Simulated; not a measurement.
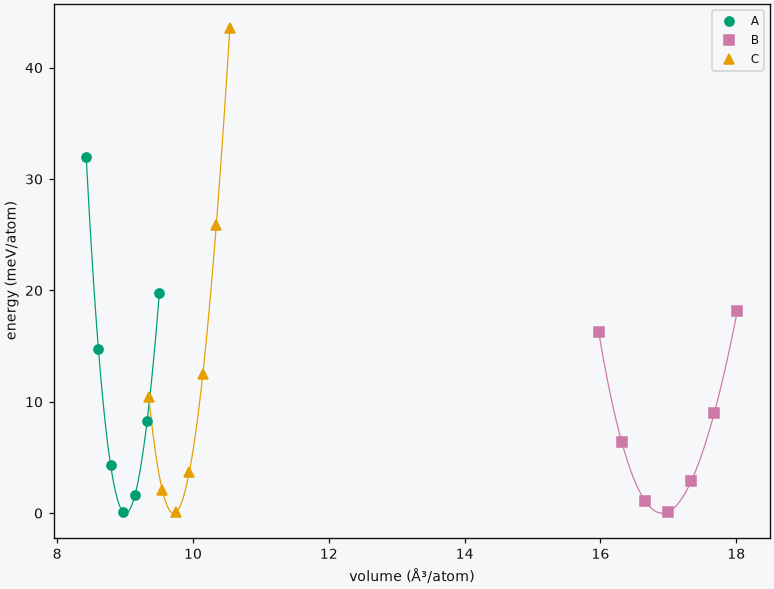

The picture above shows the energy against volume, with one curve for each compound, for AlN, BN and SrO (all in space group P6_3/mmc (No. 194)). The labels are replaced by letters.

How it was computed, with an electronic-structure code: plane-wave DFT, no spin polarisation; energies at scaled volumes of the given cell, shape and fractions fixed, counted from the fit's minimum, third-order Birch-Murnaghan fit. Level: r2SCAN.

- occupations: Fermi–Dirac
- smearing width: 0.05 eV
- potentials: built-in PAW
- wave cutoff: 500 eV
- density cutoff: 2000 eV

Which letter stands for which compound?

Answer. A: BN; B: SrO; C: AlN.

Caveats: the atomic fractions, and in a volume scan the shape, are frozen while scaling, which makes layered, chain and framework solids too stiff.

Run times: 3 timed runs behind this (r2SCAN equation of state; inputs of 4 atoms) needed 17 to 27 s of wall time each, on one thread of Intel Xeon at 2.3 GHz. The hosts were shared, and the program was a development build.
